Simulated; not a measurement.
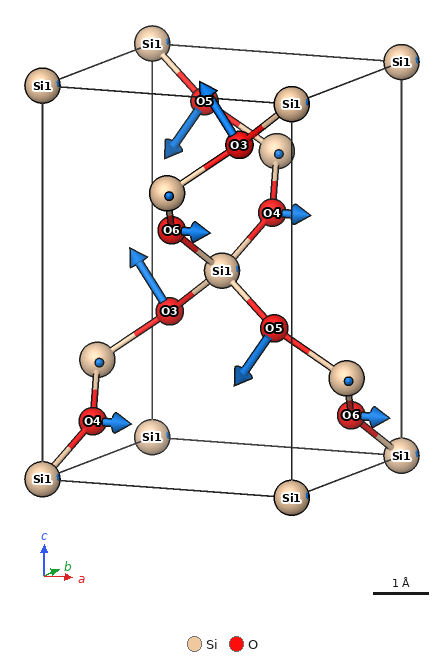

The lowest optical mode of solid SiO$_{2}$, space group I-42d (No. 122), at the zone centre. The blue arrows give the relative displacements of the atoms. The picture is a ball-and-stick view of the conventional cell (2 times the calculation's cell), seen slightly off an axis. Lengths and directions refer to the drawn axes.

Method: DFT PBE, scalar-relativistic, plane waves, PAW. (plane-wave cutoff 420 eV; k-point mesh 8 × 8 × 8; occupations fixed; no spin polarisation)

Frequencies are those without the non-analytic (LO–TO) term.

Question: Is this crystal at a minimum with respect to the drawn distortion?

Answer: Yes: this softest mode has a real frequency, and so have all others here. That speaks for this wave vector alone: the rest of the zone isn't judged here. This is the E mode (doubly degenerate; one member of the set is drawn) at 128 cm⁻¹, the lowest optical level, infrared- and Raman-active by symmetry. It mainly bends the O–Si bonds; the kinetic energy is shared as O 99 %, Si 1 %. Its infrared intensity is 0.13 (D/Å)²/amu for the set.

Time and hardware: the PBE phonon run behind this took 36 min on 4 threads of Arm Neoverse V2, with a peak memory of 2.4 GiB. Command: `dft run input.yaml --threads 4 --pin off --max-ram 12288MiB --backend cpu --events-out ev --progress --plain --runs-dir out`. The host was shared with other jobs. The program was a development build.
